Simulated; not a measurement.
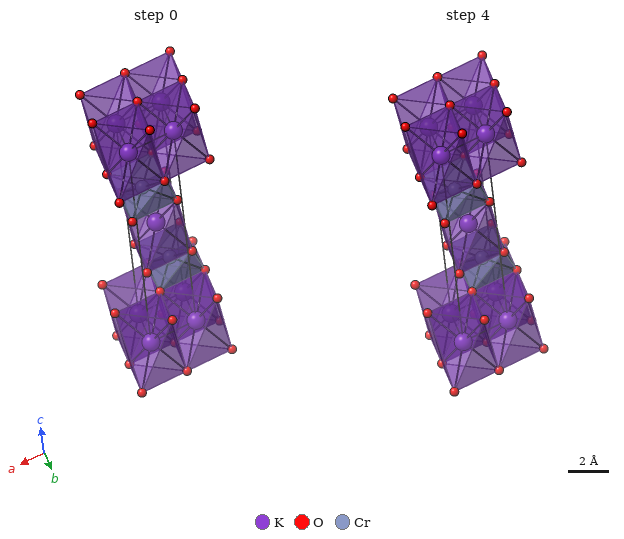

The structure of crystalline KCrO2 (set up in R-3m) before (left) and after (right) a relaxation, at one scale.

Style: polyhedral. Shown: the reduced cell, from a free direction. Lengths and directions refer to the drawn axes.

All numbers below come from DFT, PAW plane waves, r2SCAN. (plane-wave cutoff 500 eV; k-point mesh 7 × 7 × 7; occupations gaussian; smearing width 0.1151 eV; collinear spin; cell and atoms relaxed; at most 40 steps)

Q: Summarise the run.

A: The largest moves relative to the cell, 0.013 Å, are those of O atoms. Cr and K stay in place. Cell: a = b 3.086 → 3.057 Å (−0.9 %), c 12.221 → 12.003 Å (−1.8 %). Volume −3.6 %. Among the contacts that change: Cr–O 2.064 → 2.033 Å, K–K 3.086 → 3.057 Å, K–O 2.664 → 2.636 Å. The space group stays R-3m (No. 166). The energy falls by 10.0 meV per atom in 3 accepted moves (4 points after the start). Largest force component: 0.48 eV/Å at the start, 0.0043 eV/Å at the end. Pressure: −5.52 GPa at the start and −0.02 GPa at the end. The SCF was repeated once at an unchanged geometry on a basis and grid sized afresh for the cell, which shifted the energy by 0.3 meV per atom at most.

Run time: the run behind this (8 atoms in its input) took 4.3 min of wall time on one thread of Arm Neoverse V2. Command: `dft run input.yaml --threads 1 --pin off --max-ram 2560MiB --backend cpu --events-out ev --progress --plain --runs-dir out`. The host was shared, so the time is rough. The program was a development build.
